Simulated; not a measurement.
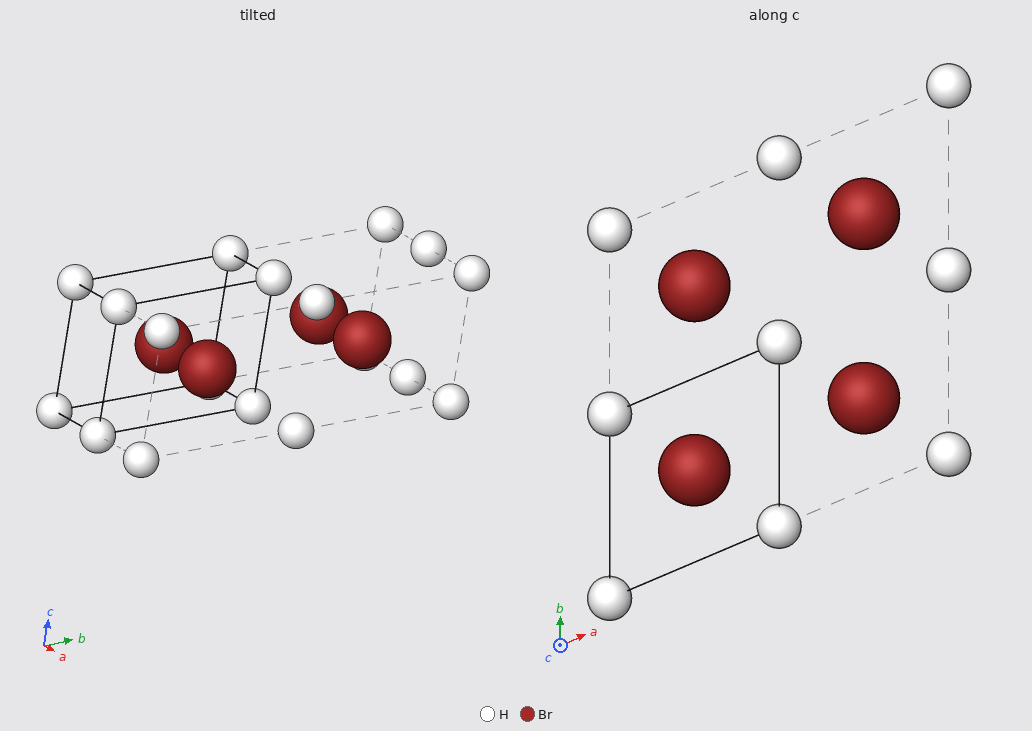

We look at a spheres-only model of the crystal slightly off an axis and along the c axis. The solid frame is a single simulation cell within a 2×2×1 block.

Input deck:
```yaml
crystal:
  lattice:
    - [0.0, 2.9028903297, 3.0037061311]
    - [2.7258876665, 0.0, 3.0037061311]
    - [2.7258876665, 2.9028903297, 0.0]
  atoms:
    - { symbol: H, position: [0.0, 0.0, 0.0] }
    - { symbol: Br, position: [0.5, 0.5, 0.5] }
basis:
  ecutwfc: 420
kpoints:
  mp_grid: { grid: [12, 12, 12] }
hamiltonian:
  xc: pbesol
scf:
  occupations: { method: gaussian, width: 0.1 }
output:
  forces: true
  stress: true
  eigenvalues: true
```
Run as:
```sh
dft run input.yaml --threads 1 --pin off --max-ram 1331MiB --backend cpu --events-out ev --progress --plain --runs-dir out
```

Level of theory and settings: DFT PBEsol, scalar-relativistic, plane waves, PAW, a kinetic-energy cutoff of 420 eV, k-point mesh 12×12×12, Gaussian smearing of 0.1 eV, no spin polarisation.

> Predict the gap.

No gap: in this calculation bands cross the Fermi level.

> State the hydrostatic pressure.

The computed pressure is -8.5 GPa (stretched: it would shrink). The stress isn't hydrostatic: its largest component is 12.3 GPa in size.

Provenance: a structure as deposited in the Crystallography Open Database, with elements exchanged, so it need not be a known form of the compound. The cell was then strained or its atoms displaced on purpose. The program was used for an electronic-structure calculation on it.

At this level of theory the cell isn't at rest (stretched, at -8 GPa), so its distances can differ from those at equilibrium, the more so the softer the solid.

Time and hardware: the PBEsol single point behind this (2 atoms in its input) needed 12 s on one thread (processor not recorded). The program was a development build.
